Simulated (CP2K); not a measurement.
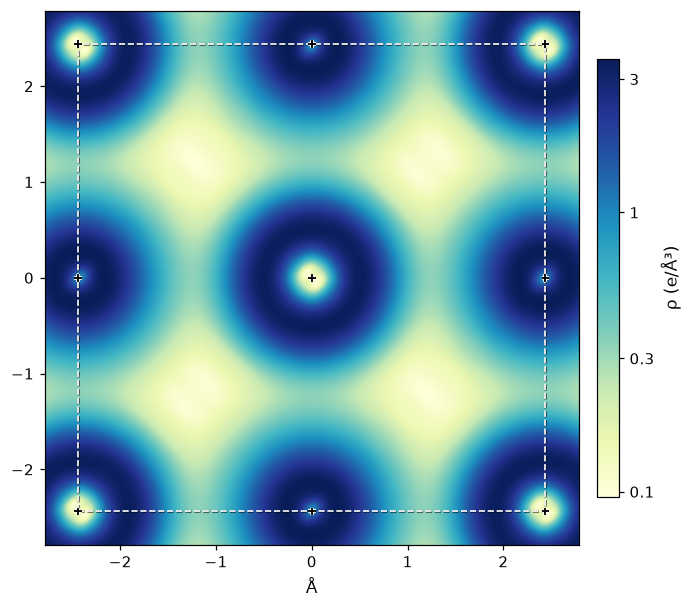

The valence pseudo-density on a plane through atoms (crosses mark nuclei in the plane).

Theory: Kohn-Sham DFT of a periodic cell, PBE, GTH-PBE with UZH-TZVP basis (CP2K).

Candidates:
A. YN, a = 4.88 Å, b = 4.88 Å, c = 4.88 Å, α = 90.00°, β = 90.00°, γ = 90.00°. Space group Fm-3m; computed pressure about 4 GPa in this cell.
B. HPbNO4, a = 3.86 Å, b = 4.34 Å, c = 5.98 Å, α = 81.87°, β = 83.26°, γ = 87.68°. Space group P1; a generated structure, not necessarily the stable one; not relaxed (largest force 0.7 eV/Å); computed pressure about 2 GPa in this cell.
C. Bi, a = 3.96 Å, b = 3.96 Å, c = 3.96 Å, α = 90.00°, β = 90.00°, γ = 90.00°. Space group Im-3m; a structure from a database of computed crystals, not necessarily the ambient phase.

Which candidate gave the map?

Candidate A: YN on the (010) plane of the conventional cell, which holds Y and N. Y–N (2.44 Å): ρ is about 0.34 e/Å³ halfway.

Run times: 3 timed runs behind this took 28 s to 2.1 min of wall time each, on 1 to 4 threads of Arm Neoverse V1 or Intel Xeon Platinum 8488C (Sapphire Rapids). Launch command of the longest: `OMP_NUM_THREADS=1 cp2k.psmp -i yn_scf.inp -o yn_scf.out`. The hosts were shared with other jobs, which can slow a run.
